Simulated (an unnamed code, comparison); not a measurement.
System: Ga₂S₃, space group Cc (No. 9).

Computed with the unnamed code: density functional and related methods for the ideal system with static nuclei, beside a published experiment.

The measurement: powder XRD, Rietveld; melt-grown from elements, ground.

Settings: LDA: 420 eV, k mesh 6×6×6, own relaxed cell; PBE: 420 eV, k mesh 6×6×6, own relaxed cell; PBE+D3(BJ): 420 eV, k mesh 6×6×6, own relaxed cell; PBEsol: 420 eV, k mesh 6×6×6, own relaxed cell; r2SCAN: 500 eV, k mesh 6×6×6, own relaxed cell.

Describe the result: the lattice constant a (Cc, standard setting) by several levels of theory beside the measured value. The cases: LDA; PBE; PBE+D3(BJ); PBEsol; r2SCAN.

The measured value is 11.1172 Å. Nearest: PBEsol. From nearest to farthest: PBEsol 11.12 (under 0.05 % off); PBE+D3(BJ) 11.10 (−0.2 %); r2SCAN 11.25 (+1.2 %); LDA 10.93 (−1.7 %); PBE 11.44 (+2.9 %) (values in Å). The measurement lies within the span of the levels: LDA falls short and PBE overshoots, the usual pattern of over- and underbinding.

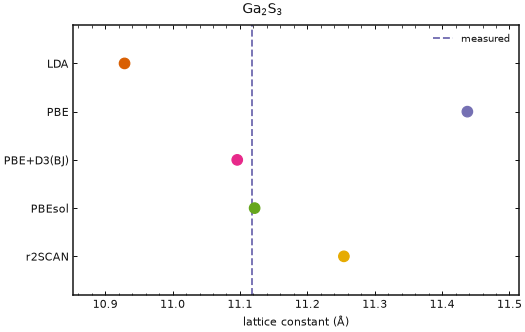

Keep in mind: about the measurement and the calculation: same cell edge in the same Cc setting, room-temperature powder against static lattice.

Time and hardware: 9 of the runs behind this (unnamed code) took 3.9 s to 10 min of wall time each (median 1.7 min), on 8 threads of various AMD EPYC, Arm Neoverse and Intel Xeon processors. Among them: PBEsol single point (10 atoms), 3.9 s; PBEsol phonon run, 10 min. This isn't a like-for-like benchmark. The hosts were shared with other jobs. The unnamed code was a development build.
